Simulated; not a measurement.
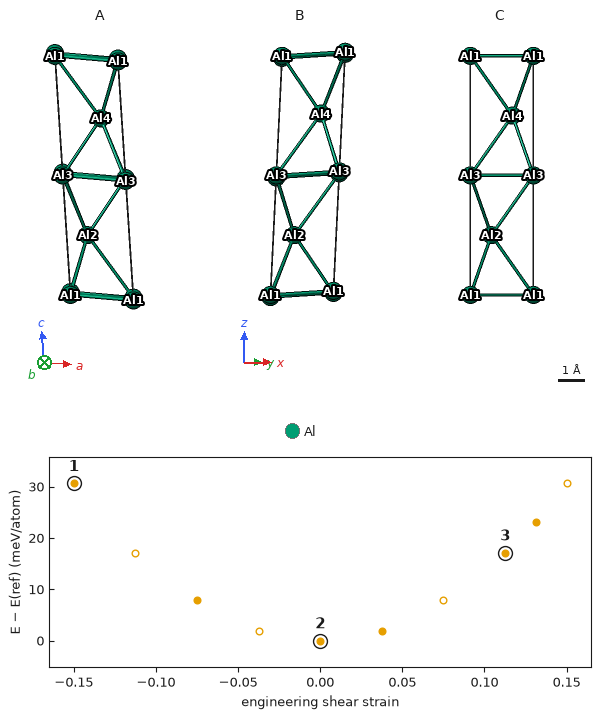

A crystal of Al (P6_3/mmc): the cell is strained in shear in the xz plane, with the atoms kept at their fractional coordinates. x, y and z are the Cartesian axes of the input. The frames are shuffled; the numbered points of the plot belong to them. Hollow markers are points alike by symmetry, not computed again. Style: ball-and-stick. Shown: the cell of the calculation, repeated 1 × 1 × 1 with one cell outlined, along the b axis.

All numbers below come from DFT PBEsol, scalar-relativistic, plane waves, PAW. Set-up: plane-wave cutoff 420 eV; k-point mesh 18 × 18 × 6; occupations gaussian; smearing width 0.15 eV; no spin polarisation. Energies (free energies at the smearing named) are counted from the relaxed crystal.

Match the frames to the points.

Point 1 is frame A (the strain −0.15, 30.6 meV/atom); 2 is frame C (the strain 0.00, 0.0 meV/atom); 3 is frame B (the strain 0.1125, 17.1 meV/atom). Of the computed points the lowest is at the strain 0.00, 0.0 meV/atom. The distortion takes the space group from P6_3/mmc to C2/c. At the strain −0.15 the cell of the drawing goes a 2.836 → 2.844 Å, b 2.836 → 2.838 Å, c 9.322 → 9.348 Å, α 90.0° → 85.7°, β 90.0° → 98.6°, γ 120.0° → 120.1°.

Cost: 6 of the runs behind this (PBEsol single point; inputs of 4 atoms) took 15 to 69 s of wall time each (median 47 s), on one thread of Intel Xeon at 2.5 GHz (Skylake/Cascade Lake). Launch command: `dft run input.yaml --threads 1 --pin off --max-ram 2560MiB --backend cpu --events-out ev --progress --plain --runs-dir out`. The hosts were shared with other jobs. The program was a development build.
